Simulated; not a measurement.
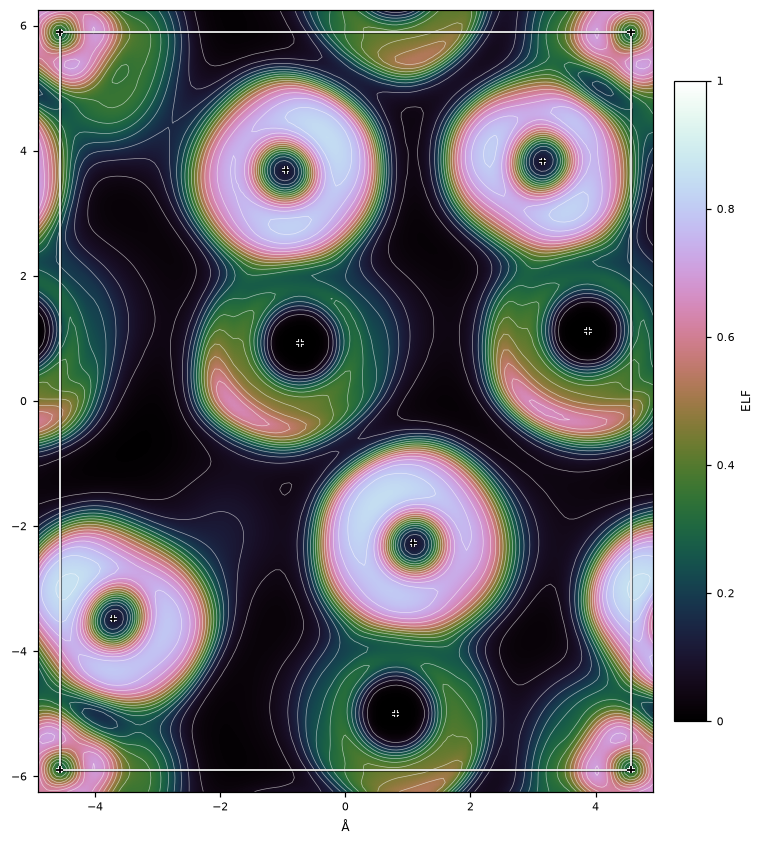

The ELF on a plane through atoms (crosses mark nuclei in the plane).

Method: DFT PBE, scalar-relativistic, plane waves, PAW.

Candidates:
A. Sn$_{15}$IrSe$_{16}$ (cell with a defect), a = 9.13 Å, b = 9.57 Å, c = 11.78 Å, α = 90.00°, β = 90.00°, γ = 118.50°. Spin-polarised.
B. AlN, a = 7.63 Å, b = 7.63 Å, c = 7.63 Å, α = 109.47°, β = 109.47°, γ = 109.47°. Space group F-43m; a cell that goes back to a database of computed crystals (as listed there, or changed since), not necessarily the ambient phase.
C. Al$_{16}$AsN$_{15}$ (cell charge +1, with a compensating background) (cell with a defect), a = 7.63 Å, b = 7.63 Å, c = 7.63 Å, α = 109.47°, β = 109.47°, γ = 109.47°. Spin-polarised.

Which candidate gave the map?

Answer. Candidate A: Sn$_{15}$IrSe$_{16}$ on the (010) plane of the calculation cell, which holds Ir, Sn and Se. Ir–Se (2.50 Å): the ELF is about 0.45 at the midpoint. Ir–Se (2.56 Å): the ELF is about 0.45 at the midpoint.

Timing: 3 timed runs behind this (inputs of 32 atoms) needed 1.1 s to 16 min of wall time each, on 4 threads of AMD EPYC 9R45 (Zen 5) or Intel Xeon 6975P-C (Granite Rapids). The hosts were shared with other jobs. The program was a development build.
